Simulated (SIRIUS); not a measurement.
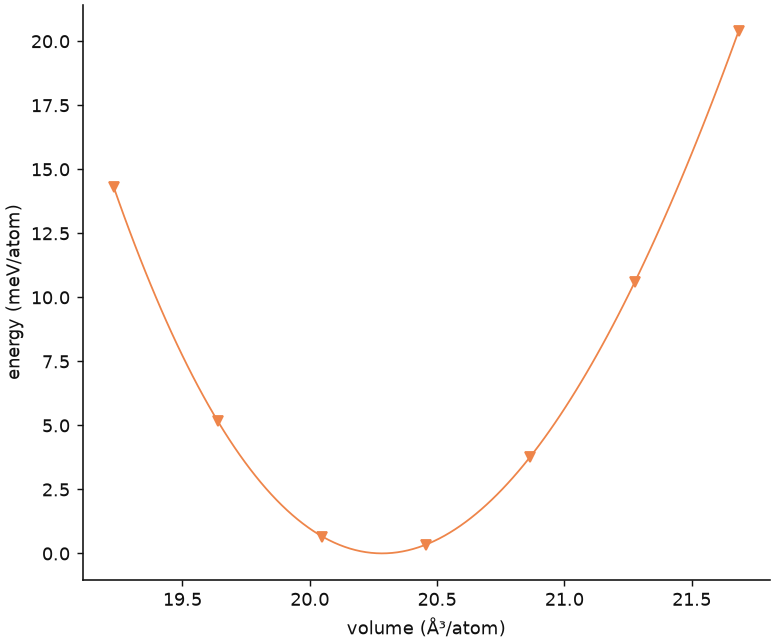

The picture above shows the energy against volume for P, space group Cmce (No. 64).

Structure:
```
P
1.0
     1.64774   -5.46504    0.00000
     1.64774    5.46504    0.00000
     0.00000    0.00000    4.54364
P
4
Direct
  0.90414 0.09586 0.58882
  0.09586 0.90414 0.41118
  0.59586 0.40414 0.08882
  0.40414 0.59586 0.91118
```

Computed with SIRIUS 7.12.0: plane-wave DFT, no spin polarisation; energies at scaled volumes of the given cell, shape and fractions fixed, counted from the fit's minimum, third-order Birch-Murnaghan fit. Level: PBEsol.

- k mesh: 8×8×6
- occupations: Fermi–Dirac
- smearing width: 0.05 eV
- potentials: dojo sr pbesol 0.4.1 standard
- wave cutoff: 610.8 eV
- density cutoff: 2443 eV

From this curve and the settings, what does the calculation give for the pressure at the same points?

The pressure falls from 4.56 GPa at volume 19.23 Å³/atom to −4.40 GPa at 21.69 Å³/atom, and changes sign near 20.29 Å³/atom.

```tsv
volume (Å³/atom)	pressure (GPa)
19.23	4.56
19.64	2.64
20.05	0.91
20.46	-0.64
20.87	-2.03
21.28	-3.28
21.69	-4.40
```

Note: the atomic fractions, and in a volume scan the shape, are frozen while scaling, which makes layered, chain and framework solids too stiff.

Cost: the PBEsol equation of state behind this (4 atoms in its input) took 11 min of wall time on 4 threads of Intel Xeon at 2.5 GHz (Skylake/Cascade Lake). The host was shared, so the time is rough.
